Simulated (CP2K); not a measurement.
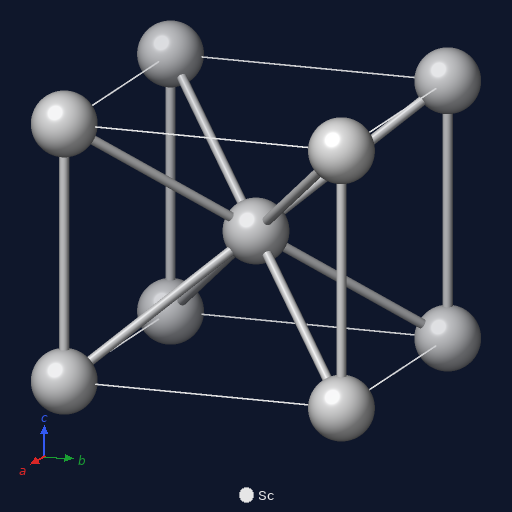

System: Sc, space group I4/mmm (No. 139). The picture shows the conventional cell.

Starting cell:
```
Sc
1.0
     3.20960    0.00000    0.00000
    -1.37126    2.90192    0.00000
    -0.91917   -1.45096    2.71134
Sc
1
Direct
  0.00000 0.00000 0.00000
```

How it was computed, with CP2K 2026.2: DFT in Gaussian orbitals with a plane-wave density, no spin polarisation; energies at scaled volumes of the given cell, shape and fractions fixed, counted from the fit's minimum, third-order Birch-Murnaghan fit. Level: PBE.

```tsv
setting	value
k mesh	10×10×10
occupations	Fermi–Dirac
smearing width	0.05 eV
potentials	GTH PBE with UZH TZVP basis
density cutoff	6123 eV
program settings	ngrids 4, basis sets Sc TZVP-MOLOPT-PBE-GTH-q11, cutoff ry 450 Ry, rel cutoff ry 60 Ry
```

Describe the result: the energy and pressure against volume. The volume takes the values 23.74, 24.24, 24.75, 25.25, 25.76, 26.26, 26.77 Å³/atom.

A third-order Birch–Murnaghan fit gives V0 = 24.81 Å³/atom, B0 = 51.8 GPa and B′ = 3.1. The energy is 7.91 meV/atom at volume 23.74 Å³/atom and 22.54 meV/atom at 26.77 Å³/atom; the lowest computed point is at volume 24.75 Å³/atom (0.02 meV/atom), and no other minimum shows. The pressure falls from 2.44 GPa at volume 23.74 Å³/atom to −3.50 GPa at 26.77 Å³/atom, and changes sign near 24.81 Å³/atom.

```json
{"volume (Å³/atom)": "23.74", "energy (meV/atom)": "7.91", "pressure (GPa)": "2.44"}
{"volume (Å³/atom)": "24.24", "energy (meV/atom)": "2.14", "pressure (GPa)": "1.24"}
{"volume (Å³/atom)": "24.75", "energy (meV/atom)": "0.02", "pressure (GPa)": "0.13"}
{"volume (Å³/atom)": "25.25", "energy (meV/atom)": "1.26", "pressure (GPa)": "-0.90"}
{"volume (Å³/atom)": "25.76", "energy (meV/atom)": "5.58", "pressure (GPa)": "-1.84"}
{"volume (Å³/atom)": "26.26", "energy (meV/atom)": "12.75", "pressure (GPa)": "-2.70"}
{"volume (Å³/atom)": "26.77", "energy (meV/atom)": "22.54", "pressure (GPa)": "-3.50"}
```

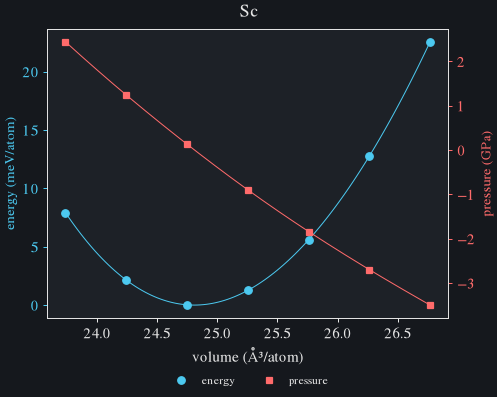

Caveats: the atomic fractions, and in a volume scan the shape, are frozen while scaling, which makes layered, chain and framework solids too stiff.

The PBE equation of state behind this took 7.1 min of wall time on one thread of Arm Neoverse V1. The host was shared, so the time is rough.
